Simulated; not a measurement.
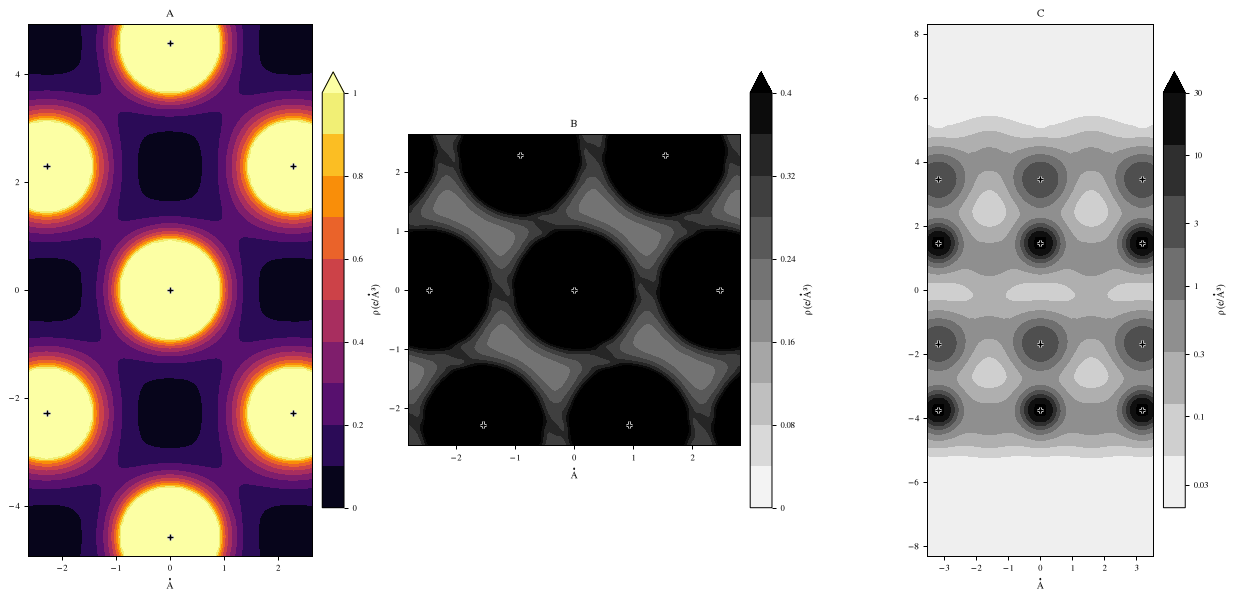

The valence charge density (pseudo) of 3 systems, each on a plane through atoms (crosses mark nuclei in the plane).

Computed with DFT PBEsol, scalar-relativistic, plane waves, PAW.

System 1: GaN (slab), the (11̄0) plane of the calculation cell, a cut from vacuum to vacuum. Not relaxed (largest force component 1.0 eV/Å).

```xyz
8
Lattice="3.1826 0.0000 0.0000 -1.5913 2.7562 0.0000 0.0000 0.0000 33.1809" Properties=species:S:1:pos:R:3 pbc="T T T"
N     2.2728    0.5252    8.0660
Ga    0.6815    1.4440    8.4094
N     0.6822    1.4436   10.4855
Ga    2.2734    0.5249   11.0217
N     2.2735    0.5248   13.0358
Ga    0.6823    1.4436   13.6158
N     0.6823    1.4436   15.6096
Ga    2.2736    0.5248   16.2597
```

System 2: Cu, the (001) plane of the calculation cell. Space group I4/mmm; a structure from a database of computed crystals, not necessarily the ambient phase; computed without spin polarisation.

System 3: BiTe, the (001) plane of the conventional cell. Space group I4mm; changed on purpose from its base cell (all Bi atoms moved +0.075 Å, as atom 1 along Cartesian [1 0 0]); computed without spin polarisation.

```yaml
crystal:
  lattice:
    - [0.00000, -3.23500, -3.23500]
    - [0.00000, 3.23500, -3.23500]
    - [6.47000, 0.00000, 0.00000]
  atoms:
    - { symbol: Bi, position: [0.50000, 0.50000, 0.51159] }
    - { symbol: Bi, position: [0.00000, 0.00000, 0.01159] }
    - { symbol: Te, position: [0.50000, 0.50000, 0.00000] }
    - { symbol: Te, position: [0.00000, 0.00000, 0.50000] }
```

Match each panel to its system.

Answer. Panel A is system 3, BiTe: the plane holds Bi and Te. Bi–Te (3.24 Å): ρ is about 0.21 e/Å³ halfway. Panel B is system 2, Cu: the plane holds Cu. Cu–Cu (2.46 Å): the density is about 0.32 e/Å³ at the midpoint. Panel C is system 1, GaN: the plane holds Ga and N. Ga–N (1.99 Å): the density is about 0.7 e/Å³ at the midpoint.

Timing: 3 timed runs behind this (PBEsol single point; inputs of 2 to 8 atoms) needed 11 to 24 s of wall time each, on 1 to 4 threads of Intel Xeon 6975P-C (Granite Rapids). Launch command of the longest: `dft run input.yaml --threads 2 --pin off --max-ram 5120MiB --backend cpu --events-out ev --progress --plain --runs-dir out`. The hosts were shared, so the times are rough. The program was a development build.
